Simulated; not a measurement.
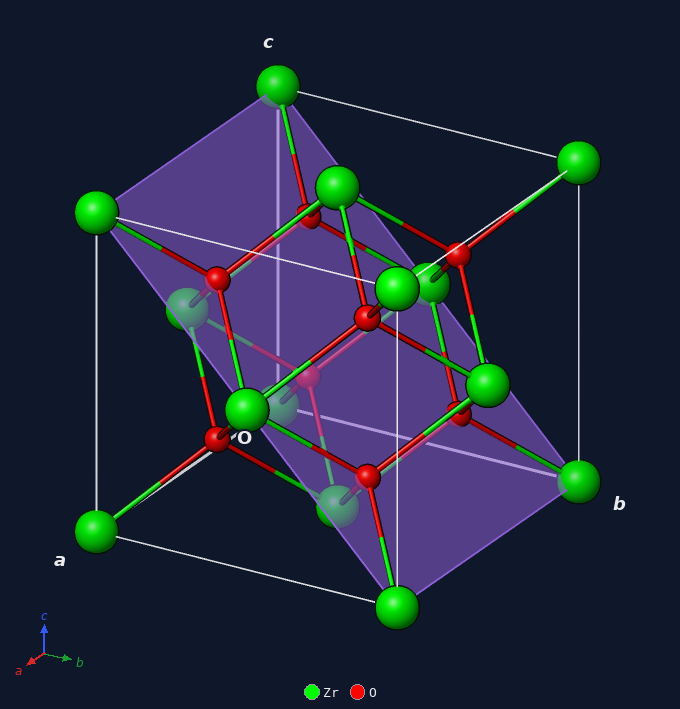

Every member of one family of equally spaced planes, hx + ky + lz = a whole number, that cuts the unit cell is shaded (one member passes through the origin O, touching the cell only at an edge or corner). Crystal: ZrO2, coordinates from a relaxation with the program, DFT PBEsol, scalar-relativistic, plane waves, PAW. All values are computed from the atomic coordinates in the standard setting (tolerance 0.002 Å).

a = 5.064 Å, b = 5.064 Å, c = 5.064 Å, α = 90.00°, β = 90.00°, γ = 90.00°.

> What are the Miller indices?

(0 1 1); the opposite sign names the same planes. The member next to the origin meets the axes a never, b at 1, c at 1.

> What is the spacing?

d = 3.581 Å.

> Which atoms of the cell lie in these planes (within 0.03 Å)?

2 of the 4 Zr, 4 of the 8 O.

The PBEsol elastic-constant run behind this (3 atoms in its input) needed 22 s of wall time on one thread of Arm Neoverse V1, with a peak memory of 0.35 GiB. The host was shared, and the program was a development build.
